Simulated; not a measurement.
## Run report: ZrO₂, single-point calculation

ZrO₂ (P4₂/nmc, 6 atoms in the cell), computed with DFT, PBE, paw_fr, spin-orbit coupling.

The structure derives from an entry of the Crystallography Open Database. Figures and captions count atoms from 1; the log counts them from 0 in places.

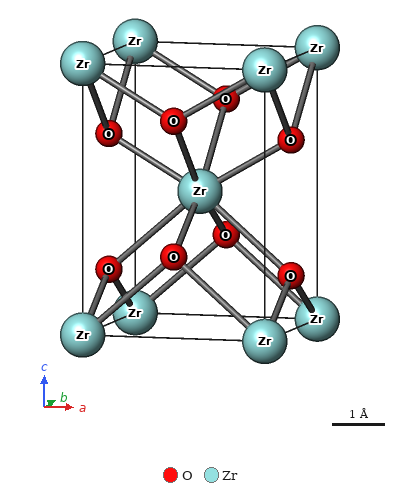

*The input geometry (ball-and-stick view of the cell of the calculation, seen slightly off an axis).*

Input
```yaml
crystal:
  lattice:
    - [3.67027, 0.0, 0.0]
    - [0.0, 3.67027, 0.0]
    - [0.0, 0.0, 5.296081]
  atoms:
    - { symbol: O, position: [0.0, 0.5, 0.201] }
    - { symbol: O, position: [0.0, 0.5, 0.701] }
    - { symbol: O, position: [0.5, 0.0, 0.299] }
    - { symbol: O, position: [0.5, 0.0, 0.799] }
    - { symbol: Zr, position: [0.0, 0.0, 0.0] }
    - { symbol: Zr, position: [0.5, 0.5, 0.5] }
  symmetry: { tolerance: 0.0003 }
kpoints:
  mp_grid: { grid: [5, 5, 4], shift: [0, 0, 0] }
magnetization:
  noncollinear: true
  spin_orbit: true
scf:
  occupations: { method: tetrahedron_uncorrected }
hamiltonian:
  pseudopotentials: { kind: paw_fr }
  xc: pbe
basis:
  ecutwfc: 420
output:
  forces: true
  stress: true
  eigenvalues: true
```

Run on 1 thread of Intel Xeon @ 2.90GHz (Ice Lake), 176 GiB of memory available, shared host.

Launch command:
```bash
dft run input.yaml --threads 1 --pin off --max-ram 2560MiB --backend cpu --events-out ev --progress --plain --runs-dir out
```

The program's output
```
band count auto-derived: 62 (N_el = 48.0; filled up to band 48; 60 by the electrons, moments and atoms)
Engine: dft, x86_64-unknown-linux-gnu
Pseudopotentials: kind: paw_fr
Pseudopotential: O, paw_fr, valence charge 6, recommended cutoff 420 eV (normal), O.paw#standard-fr
Pseudopotential: Zr, paw_fr, valence charge 12, recommended cutoff 420 eV (normal), Zr.paw#standard-fr
Functional definition: PBE
  parameter kappa = 0.804
  parameter beta = 0.06672455060314922
  exchange = pbe_x(kappa = kappa, mu = beta*pi^2/3)
  correlation = pbe_c(beta = beta)
non-collinear run that drives no moment, with spin-orbit: no starting moment large enough to seed its density (crystal.atoms[].spin), no starting occupations that ask for one, no magnetisation constraint and no magnetic field, so the semilocal B_xc is pinned to zero
Crystal: 6 atoms, lattice volume = 71.343 Å³
Basis set: ecut = 420 eV, 1409 PW (Γ), exchange–correlation on 50×50×72 points (8 copies of the dense FFT grid, shifted against one another)
Bands: 62, of which v1, the nominal top of the filled ones, is band 48 counted from 1 (47 counted from 0)
Symmetry: 16 space group operations + 16 with time reversal
Magnetic group: BNS 137.508 (UNI 1168), of the structure as read, at distance tolerance 1.2e-3 Å
k-points: 18 of 100
Projection manifold: j_resolved (fully-relativistic pseudo-atomic orbitals)
Non-local potential: O, projectors of the file, l = 0: 2, l = 1: 4, l = 2: 2
Non-local potential: Zr, projectors of the file, l = 0: 3, l = 1: 4, l = 2: 4, l = 3: 4
PAW form: soft (Blöchl's): semilocal exchange-correlation on the pseudo side does not see the compensation charge
PAW one-centre angular grid: O, 110 points (default); XC on 64 Gauss nodes
PAW one-centre angular grid: Zr, 590 points (default); XC on 64 Gauss nodes
Initial density: superposition of atomic densities (chi_scale 0.1, normalization cell, long waves kept (reshape's long-wave potential 0.00 eV rms))
Initial wavefunctions: pseudopotential atomic-orbital guess
Functional: x = pbe(κ = 0.804, μ = 0.2195149727645171), c = pbe(β = 0.06672455060314922)
SCF iter   1: F=—  HF=-10649.596584 eV  |F-HF|=—  |Δ(HF+E_count)|=         —  Δρ=5.32e-2  dr2=1.86e0  dr2_m=0.00e0 (ungated)  ethr=3.10e-3  |M|=0.00e0 ∫|m|=0.00e0 μB  |m|>n=0.0e0 m-floor=0.0e0 τ_xc=0.0e0  β_m=0.30  ⟨swp⟩=6.3  Hψ=2584  notcnv=0  defer=12
preconditioner: auto → Resta (q_TF=auto, 2.554 Å⁻¹)  ε∞=4.0  [insulator: Δε(μ)=3.980 eV  Ē_g=16.789 eV  n_scr=20 (ndim 8)  ℏωp=29.2 eV  f_vac=0.000  ε∞_Penn≈4.0]
spin=Noncollinear: Resta preconditioning applied to the charge; magnetization (m_x, m_y, m_z) channels mix plain (no charge-response kernel on spin).
SCF iter   2: F=—  HF=-10649.459316 eV  |F-HF|=—  |Δ(HF+E_count)|=   1.37e-1  Δρ=3.81e-2  dr2=8.08e-1  dr2_m=0.00e0 (ungated)  ethr=3.10e-3  |M|=0.00e0 ∫|m|=0.00e0 μB  |m|>n=0.0e0 m-floor=0.0e0 τ_xc=0.0e0  β_m=0.54  ⟨swp⟩=1.9  Hψ=682  notcnv=0  defer=60
SCF iter   3: F=—  HF=-10649.460557 eV  |F-HF|=—  |Δ(HF+E_count)|=   1.24e-3  Δρ=1.34e-2  dr2=1.49e-1  dr2_m=0.00e0 (ungated)  ethr=1.68e-3  |M|=0.00e0 ∫|m|=0.00e0 μB  |m|>n=0.0e0 m-floor=0.0e0 τ_xc=0.0e0  β_m=0.58  ⟨swp⟩=3.0  Hψ=921  notcnv=0  defer=100
SCF iter   4: F=—  HF=-10649.467498 eV  |F-HF|=—  |Δ(HF+E_count)|=   6.94e-3  Δρ=3.42e-3  dr2=7.45e-3  dr2_m=0.00e0 (ungated)  ethr=3.09e-4  |M|=0.00e0 ∫|m|=0.00e0 μB  |m|>n=0.0e0 m-floor=0.0e0 τ_xc=0.0e0  β_m=0.79  ⟨swp⟩=2.0  Hψ=808  notcnv=0  defer=108
SCF iter   5: F=—  HF=-10649.473629 eV  |F-HF|=—  |Δ(HF+E_count)|=   6.13e-3  Δρ=7.33e-4  dr2=3.88e-4  dr2_m=0.00e0 (ungated)  ethr=1.55e-5  |M|=0.00e0 ∫|m|=0.00e0 μB  |m|>n=0.0e0 m-floor=0.0e0 τ_xc=0.0e0  β_m=0.89  ⟨swp⟩=2.6  Hψ=822  notcnv=0  defer=108
SCF iter   6: F=—  HF=-10649.474213 eV  |F-HF|=—  |Δ(HF+E_count)|=   5.85e-4  Δρ=1.40e-4  dr2=9.55e-6  dr2_m=0.00e0 (ungated)  ethr=8.09e-7  |M|=0.00e0 ∫|m|=0.00e0 μB  |m|>n=0.0e0 m-floor=0.0e0 τ_xc=0.0e0  β_m=0.95  ⟨swp⟩=2.6  Hψ=846  notcnv=0  defer=108
SCF iter   7: F=—  HF=-10649.474236 eV  |F-HF|=—  |Δ(HF+E_count)|=   2.27e-5  Δρ=1.98e-5  dr2=1.83e-7  dr2_m=0.00e0 (ungated)  ethr=1.99e-8  |M|=0.00e0 ∫|m|=0.00e0 μB  |m|>n=0.0e0 m-floor=0.0e0 τ_xc=0.0e0  β_m=0.97  ⟨swp⟩=2.9  Hψ=1072  notcnv=0  defer=108
SCF iter   8: F=-10649.474237 eV  HF=-10649.474237 eV  |F-HF|=2.11e-8  |Δ(HF+E_count)|=   6.29e-7  Δρ=3.14e-6  dr2=3.55e-9  dr2_m=0.00e0 (ungated)  ethr=2.08e-10  |M|=0.00e0 ∫|m|=0.00e0 μB  |m|>n=0.0e0 m-floor=0.0e0 τ_xc=0.0e0  ⟨swp⟩=7.7  Hψ=2262  notcnv=0
SCF 1 converged in 8 iterations: F = -10649.474237 eV  dr2 = 3.55e-9
  greatest PAW one-centre occupation: 0.995 electrons in one spin orbital (limit 2), on the Zr atom at site 5 (counted from 0), in its partial waves of l = 0
SCF converged after 8 iterations
Magnetization: |M| = 0.0000 μB,  M = (+0.0000, +0.0000, +0.0000) μB
Absolute magnetization: 0.0000 μB (∫|m|)
  site 0: m = (+0.0000, +0.0000, +0.0000) μB, |m| = 0.0000 μB  (R = 0.88 Å)
  site 1: m = (+0.0000, +0.0000, +0.0000) μB, |m| = 0.0000 μB  (R = 0.88 Å)
  site 2: m = (+0.0000, +0.0000, +0.0000) μB, |m| = 0.0000 μB  (R = 0.88 Å)
  site 3: m = (+0.0000, +0.0000, +0.0000) μB, |m| = 0.0000 μB  (R = 0.88 Å)
  site 4: m = (+0.0000, +0.0000, +0.0000) μB, |m| = 0.0000 μB  (R = 0.88 Å)
  site 5: m = (+0.0000, +0.0000, +0.0000) μB, |m| = 0.0000 μB  (R = 0.88 Å)
Free energy (F): -10649.474237 eV
Harris-Foulkes:  -10649.474237 eV  (|F-HF|=2.11e-8)
Internal energy: -10649.474237 eV  (E = F + TS)
E sigma→0 (E₀):  -10649.474237 eV
Fermi energy:    10.334302 eV
--- Per-component energies (eV) ---
  E_band       = -183.720084
  E_kinetic    = 1365.510021
  E_local      = -2426.448520  (includes V_loc(G=0)·N_el)
  E_nonlocal   = 342.689755
  E_hartree    = 797.897881
  E_xc         = -621.194622
  E_vxc        = -761.944834  (∫ρ·V_xc dr)
  E_paw        = -6538.599498  (= ΣΔE_a)
  E_vpaw       = -299.332369  (= ΣTr[D̂ρ^β])
  E_aug_tail   = 0.009968  (compensation charges beyond the density's cutoff)
  E_ewald      = -3569.339223
  E_smearing   = -0.000000  (= −TS)
  E_closure    = -0.000000  (closes the sum)
  Σ components = -10649.474237   (vs F -10649.474237, Δ=0.00e0)
--- Forces (eV/Å), atoms counted from 1 ---
  atom   1  O      0.00000000     0.00000000    -0.29090852
  atom   2  O      0.00000000     0.00000000    -0.29090852
  atom   3  O      0.00000000     0.00000000     0.29090852
  atom   4  O      0.00000000     0.00000000     0.29090852
  atom   5  Zr     0.00000000     0.00000000     0.00000000
  atom   6  Zr     0.00000000     0.00000000     0.00000000
  max |Σ_I F_I| component: 1.11e-16 eV/Å
--- Stress (GPa, compression-positive) ---
       -9.056584       0.000000       0.000000
        0.000000      -9.056584       0.000000
        0.000000       0.000000      -6.936416
  P = ⅓ Tr σ = -8.3499 GPa (-83.499 kbar)
--- Band table (eV; the first three rows and the last of 18) ---
  k-point 0: bands = ["-37.3805", "-37.3805", "-37.3413", "-37.3413", "-16.6888", "-16.6888", "-16.4658", "-16.4658", "-15.0886", "-15.0886", "-14.7978", "-14.7978", "-14.6983", "-14.6983", "-14.6712", "-14.6712", "-6.9871", "-6.9871", "-5.8300", "-5.8300", "-5.3753", "-5.3753", "-4.9842", "-4.9842", "5.6771", "5.6771", "5.9923", "5.9923", "6.1198", "6.1198", "6.1288", "6.1288", "7.9373", "7.9373", "8.0172", "8.0172", "9.0762", "9.0762", "9.0850", "9.0850", "9.7872", "9.7872", "10.2045", "10.2045", "10.2586", "10.2586", "10.2650", "10.2650", "14.1691", "14.1691", "14.6401", "14.6401", "15.2392", "15.2392", "15.2661", "15.2661", "16.4591", "16.4591", "16.8285", "16.8285", "17.7648", "17.7648"]
  k-point 1: bands = ["-37.3748", "-37.3748", "-37.3471", "-37.3471", "-16.6557", "-16.6557", "-16.4979", "-16.4979", "-15.0388", "-15.0388", "-14.7795", "-14.7795", "-14.7638", "-14.7638", "-14.6899", "-14.6899", "-6.7665", "-6.7665", "-5.7169", "-5.7169", "-5.6369", "-5.6369", "-5.1165", "-5.1165", "6.1504", "6.1504", "6.2778", "6.2778", "6.2797", "6.2797", "6.5033", "6.5033", "7.4437", "7.4437", "7.4897", "7.4897", "8.9587", "8.9587", "9.3967", "9.3967", "9.4806", "9.4806", "9.4924", "9.4924", "10.2909", "10.2909", "10.3020", "10.3020", "14.3091", "14.3091", "14.8417", "14.8417", "15.0808", "15.0808", "15.2591", "15.2591", "17.1514", "17.1514", "17.5797", "17.5797", "17.8603", "17.8603"]
  k-point 2: bands = ["-37.3609", "-37.3609", "-37.3609", "-37.3609", "-16.5764", "-16.5764", "-16.5764", "-16.5764", "-14.9092", "-14.9092", "-14.9092", "-14.9092", "-14.7348", "-14.7348", "-14.7348", "-14.7348", "-6.2199", "-6.2199", "-6.2199", "-6.2199", "-5.4280", "-5.4280", "-5.4280", "-5.4280", "6.6284", "6.6284", "6.6284", "6.6284", "6.8858", "6.8858", "6.8858", "6.8858", "7.4059", "7.4059", "7.4059", "7.4059", "7.8224", "7.8224", "7.8224", "7.8224", "9.7651", "9.7651", "9.7651", "9.7651", "10.3343", "10.3343", "10.3343", "10.3343", "14.6727", "14.6727", "14.6727", "14.6727", "15.1888", "15.1888", "15.1888", "15.1888", "18.1349", "18.1349", "18.1349", "18.1349", "18.3870", "18.3870"]
  k-point 17: bands = ["-37.3389", "-37.3389", "-37.3389", "-37.3389", "-16.7136", "-16.7136", "-16.6855", "-16.6855", "-15.0873", "-15.0873", "-15.0833", "-15.0833", "-14.9119", "-14.9119", "-14.8734", "-14.8734", "-5.5487", "-5.5487", "-5.5251", "-5.5251", "-5.4150", "-5.4150", "-5.4097", "-5.4097", "6.3947", "6.3947", "6.3993", "6.3993", "6.8135", "6.8135", "6.8174", "6.8174", "8.1875", "8.1875", "8.1931", "8.1931", "8.4933", "8.4933", "8.4942", "8.4942", "9.3814", "9.3814", "9.3948", "9.3948", "10.0676", "10.0676", "10.0786", "10.0786", "15.0779", "15.0779", "15.0782", "15.0782", "15.4609", "15.4609", "15.4637", "15.4637", "16.4722", "16.4722", "16.4978", "16.4978", "16.6708", "16.6708"]
```

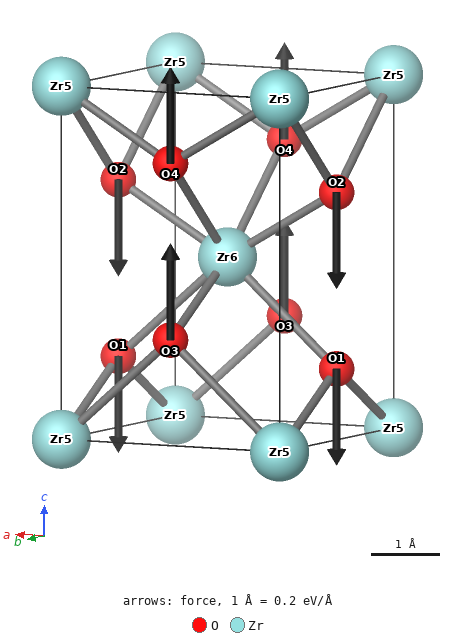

*Forces on the atoms as black arrows (ball-and-stick view of the cell of the calculation, seen at an oblique angle; atoms are numbered from 1 in the order of the input).*

The largest act on all 4 O atoms (0.29 eV/Å). The geometry is not a stationary point of this energy.

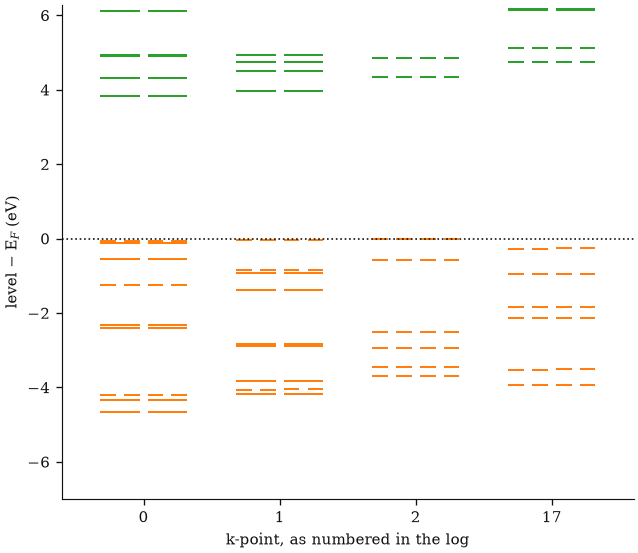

*Kohn–Sham levels near the Fermi level (dotted) at the few k-points that the log prints; levels within 0.02 eV of each other stand side by side.*

Among these points the highest filled and lowest empty levels are 3.83 eV apart, which is the gap on the mesh.

Key numbers

| quantity | value |
| --- | --- |
| outcome | converged |
| space group (tolerance 0.01 Å) | P4₂/nmc (137) |
| electrons treated | 48 |
| free energy | −10649.4742 eV |
| Fermi energy | 10.334 eV |
| gap on the k-point mesh | 3.83 eV |
| net moment of the cell | 0.00 μB |
| integrated absolute moment | 0.00 μB |
| pressure | −8.35 GPa |
| largest force (length of the vector) | 0.291 eV/Å |
| wall time | 11 s |
| peak memory | 0.56 GiB |

Notes

The cell is under a tension of 8.3 GPa at this level, so it is not at its equilibrium volume.
